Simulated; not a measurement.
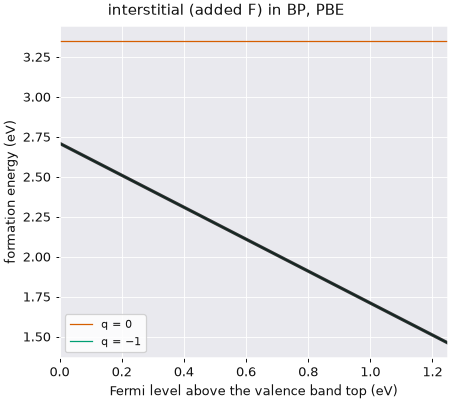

Computed with an electronic-structure code: charge states of a point defect in a periodic supercell, each relaxed, energies over the elements' standard states with the Fermi level at the host's valence band top, point-charge and potential alignment terms added, no band filling term, levels over that top; plane waves with PAW datasets; energies extrapolated to zero smearing. Level: PBE, allowed.

host atoms in supercell 32; wave cutoff 420 eV; k mesh 2×2×2; occupations Gaussian; smearing width 0.01 eV; k shift (0.5, 0.5, 0.5) (mesh steps); start displacement 0.06 Å; defect kind interstitial; removed element none; added element F; defect place (0.5, 0.5, 0.5) (fraction of the host cell vector); host gap 1.249 eV; static dielectric xx yy zz (9.26, 9.26, 9.26).

Cell as given: a = 3.216 Å, b = 3.216 Å, c = 3.216 Å, α = 60.00°, β = 60.00°, γ = 60.00°; 2 atoms.

**Figure.** Formation energy of each charge state against the Fermi level for interstitial (added F) in BP. The thick line follows the lowest charge state; the axis spans the host's computed gap.

Of the charges run, −1 is the lowest at every Fermi level in the gap, so no transition level between them lies inside it. Of the charges run, the lowest is −1 at the valence band top, −1 at mid-gap and −1 at the conduction band bottom, 1.25 eV higher. With the Fermi level at mid-gap the formation energy is 2.1 eV against the elements' standard states.

Caveats: charged cell in a neutralising background; coarse k mesh; fractional moment from partly filled bands; narrow smearing for a metal; potential alignment in doubt; random start near the defect, other minima possible; small supercell.

Wall time of the runs: PBE single point (32 atoms), 1.7 s; PBE relaxation (2 runs, 33 atoms), 29 s to 5.1 min each. They ran on 4 threads of Arm Neoverse V2. Launch command of the longest: `dft run input.yaml --threads 4 --pin off --max-ram 10240MiB --backend cpu --events-out ev --progress --plain --runs-dir out`. The times give a sense of scale, and aren't a controlled comparison. The machines were shared, so the times are rough. The program was a development build.
